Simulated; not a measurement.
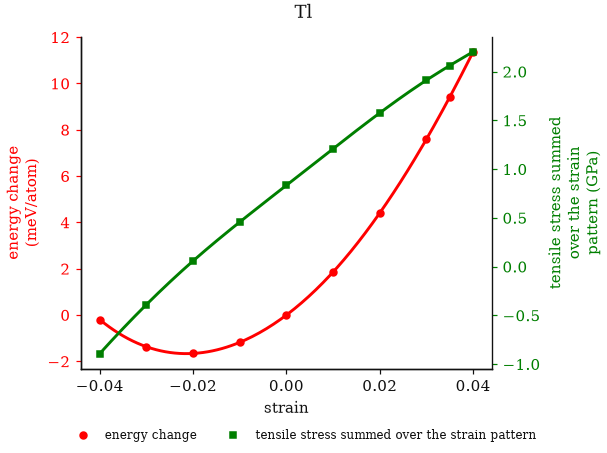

Plotted: energy change and tensile stress summed over the strain pattern against strain for Tl, space group Im-3m (No. 229).

Cell as given: a = 3.362 Å, b = 3.362 Å, c = 3.362 Å, α = 109.47°, β = 109.47°, γ = 109.47°; 1 atom.

Calculation: homogeneous strain of a crystal along one Voigt pattern with engineering shear, fractional coordinates fixed, by plane-wave density functional theory with PAW datasets, free energies less that of the undisturbed cell; scalar-relativistic. Level: PBEsol, no spin polarisation.

| setting | value |
| --- | --- |
| wave cutoff | 420 eV |
| k mesh | 18×18×18 |
| occupations | Gaussian |
| smearing width | 0.15 eV |
| k shift | (0, 0, 0) (mesh steps) |
| start | as given |
| strain pattern | (1, 0, 0, 0, 0, 0) (xx yy zz yz xz xy with engineering shear) |

Tabulate the plotted points.

```tsv
strain	energy change (meV/atom)	tensile stress summed over the strain pattern (GPa)
-0.040	-0.20	-0.892
-0.030	-1.37	-0.389
-0.020	-1.66	0.059
-0.010	-1.18	0.458
0.000	0.00	0.835
0.010	1.86	1.210
0.020	4.41	1.577
0.030	7.60	1.913
0.035	9.42	2.063
0.040	11.37	2.204
```

Limits of the calculation: reference crystal is not relaxed.

Cost: 9 of the runs behind this (PBEsol single point) took 3.2 to 5.7 s of wall time each (median 5.6 s), on one thread of Arm Neoverse V2. Launch command: `dft run input.yaml --threads 1 --pin off --max-ram 2560MiB --backend cpu --events-out ev --progress --plain --runs-dir out`. The hosts were shared, and the program was a development build.
